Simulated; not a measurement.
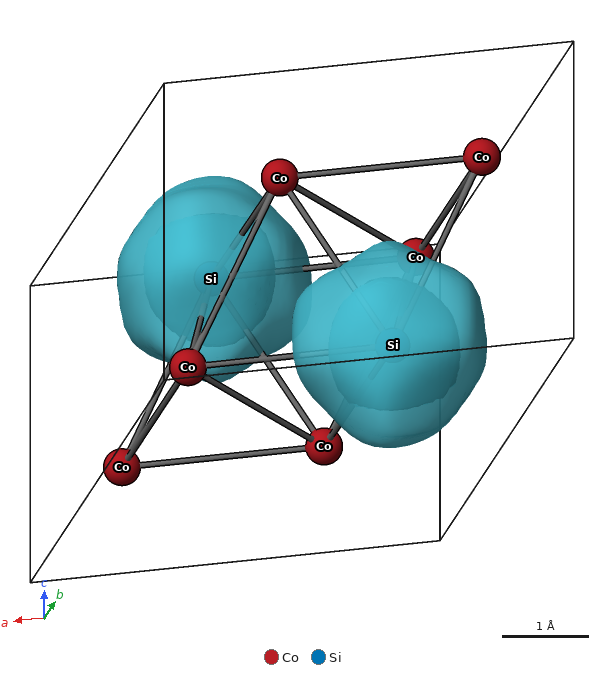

Figure 1: Co$_{3}$Si. Isosurface of the ELF at 0.55 (cyan), seen at an oblique angle. Only the valence region is drawn (cores and ρ < 0.01 e/Å³ removed). Sticks mark near contacts.

Space group P6₃/mmc; a cell that goes back to a database of computed crystals (as listed there, or changed since), not necessarily the ambient phase; spin-polarised.

All numbers below come from DFT r2SCAN, scalar-relativistic, plane waves, PAW.

In a PAW calculation such maps are meaningful between the atoms, not at the nuclei.

**Describe the localisation domains.**

At this value the surface marks out two regions wrapped around Si (the valence shell of each), counted in one cell of 8 atoms. Any copies at cell faces, edges or corners count once. Along the contacts the grid gives the following. Co–Co (2.42 Å): the ELF is about 0.30 at the midpoint (no shared electron pair shows on this line). Co–Si (2.45 Å): the ELF peaks at about 0.65 in the valence shell of Si, 0.9 Å from its nucleus, and is about 0.45 at the midpoint.
